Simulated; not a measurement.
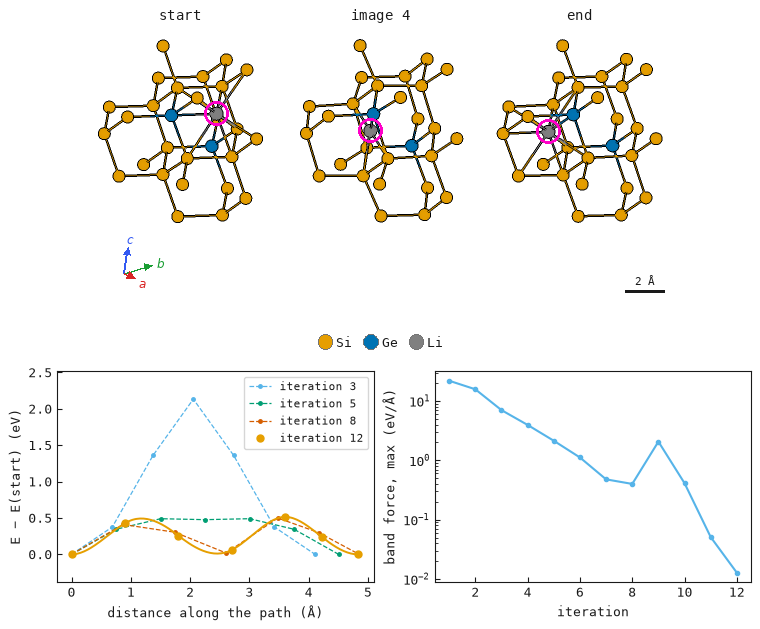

A nudged-elastic-band calculation for a defect cell of composition LiSi14Ge2 (cell charge +1) (17 atoms in the cell). Images are numbered from 0 (start) to 6 (end). The plot follows the band through its iterations. A ball-and-stick model of the atoms within 4.9 Å of the middle of the path, seen slightly off an axis. The moving atom is ringed, with any periodic copies. Bonds to atoms that aren't drawn are left out.

Theory: DFT PBE, scalar-relativistic, plane waves, PAW.

Input
```yaml
crystal:
  lattice:
    - [-5.5007066959, 5.5007066959, 0.0]
    - [0.0, 5.5007066959, -5.5007066959]
    - [-5.5007066959, 0.0, -5.5007066959]
  atoms:
    - { symbol: Si, position: [0.6277691732, 0.6233121233, 0.1180513609] }
    - { symbol: Si, position: [0.123407244, 0.1276122986, 0.6224539028] }
    - { symbol: Si, position: [0.5012699803, 0.0014359244, 0.5012522078] }
    - { symbol: Si, position: [8.817e-07, 0.5000062651, 7.545e-07] }
    - { symbol: Si, position: [0.5012963188, 0.0014639238, -0.0071621605] }
    - { symbol: Si, position: [-8.817e-07, 0.4999966891, 0.4969049683] }
    - { symbol: Si, position: [0.4968980267, 0.5000033109, -7.545e-07] }
    - { symbol: Si, position: [-0.0071063087, 0.0014510254, 0.5012655685] }
    - { symbol: Si, position: [0.6277637994, 0.6232936136, 0.6277645752] }
    - { symbol: Si, position: [0.1234234037, 0.1276245824, 0.1233911168] }
    - { symbol: Si, position: [0.6263049983, 0.1179921774, 0.6262495578] }
    - { symbol: Si, position: [0.1259299971, 0.6191081043, 0.1259368811] }
    - { symbol: Si, position: [0.1180648743, 0.6233020883, 0.6277677918] }
    - { symbol: Si, position: [0.6224627258, 0.1276201545, 0.123383199] }
    - { symbol: Ge, position: [0.0004094221, -0.0043170983, 0.0004006225] }
    - { symbol: Ge, position: [0.5024915031, 0.4894264817, 0.5024838792] }
    - { symbol: Li, position: [0.3754298422, 0.8706230234, 0.3753422264] }
total_charge: 1
basis:
  ecutwfc: 420
  xc_grid: 2
kpoints:
  mp_grid: { grid: [3, 3, 3], shift: [0.0, 0.0, 0.0] }
hamiltonian:
  xc: pbe
scf:
  occupations: { method: gaussian, width: 0.02 }
output:
  forces: true
neb:
  images: 5
  f_tol: 0.05
  max_iterations: 70
  order_check: false
  final_atoms:
    - { symbol: Si, position: [0.6277645752, 0.6277637994, 0.1211780118] }
    - { symbol: Si, position: [0.1233911168, 0.1234234037, 0.6255608971] }
    - { symbol: Si, position: [0.5012655685, -0.0071063087, 0.5043897148] }
    - { symbol: Si, position: [-7.545e-07, 0.4968980267, 0.0030994169] }
    - { symbol: Si, position: [0.4969049683, -8.817e-07, 0.0030992243] }
    - { symbol: Si, position: [-0.0071621605, 0.5012963188, 0.5044019179] }
    - { symbol: Si, position: [0.5012522078, 0.5012699803, -0.0039581125] }
    - { symbol: Si, position: [7.545e-07, 8.817e-07, 0.4999920987] }
    - { symbol: Si, position: [0.6262495578, 0.6263049983, 0.6294532664] }
    - { symbol: Si, position: [0.1259368811, 0.1259299971, 0.1290250176] }
    - { symbol: Si, position: [0.6277677918, 0.1180648743, 0.6308652455] }
    - { symbol: Si, position: [0.123383199, 0.6224627258, 0.1265339207] }
    - { symbol: Si, position: [0.1180513609, 0.6277691732, 0.6308673427] }
    - { symbol: Si, position: [0.6224539028, 0.123407244, 0.1265265546] }
    - { symbol: Ge, position: [0.0004006225, 0.0004094221, 0.0035070537] }
    - { symbol: Ge, position: [0.5024838792, 0.5024915031, 0.5055981361] }
    - { symbol: Li, position: [0.3753422264, 0.3754298422, 0.378604908] }
```

Launched with:
```bash
dft run input.yaml --threads 4 --pin off --max-ram 10240MiB --backend cpu --events-out ev --progress --plain --runs-dir out
```

Judge this run.

The run is converged, with reservations. The band converged in 12 iterations. The largest component of the band force went from 22 to 0.013 eV/Å. The climbing image converged on the top of the path. Its curvatures weren't checked. The first iteration put the highest image at 8.45 eV. The two ends have the same energy, and the highest point, image 4, lies 0.51 eV above the start. The profile has 2 maxima (images 1, 4) with a dip at image 3 (+0.06 eV), so the process runs in steps.

Limits of the set-up: the periodic images lie only 7.8 Å apart, so the values are limited by the cell's size; the cell is charged, on a uniform background, and energies carry no finite-size correction.

Time and hardware: the PBE path search behind this (17 atoms in its input) needed 8.1 min (wall time) on 4 threads of Intel Xeon Platinum 8259CL (Skylake/Cascade Lake), with a peak memory of 1.7 GiB. The host was shared with other jobs. The program was a development build.
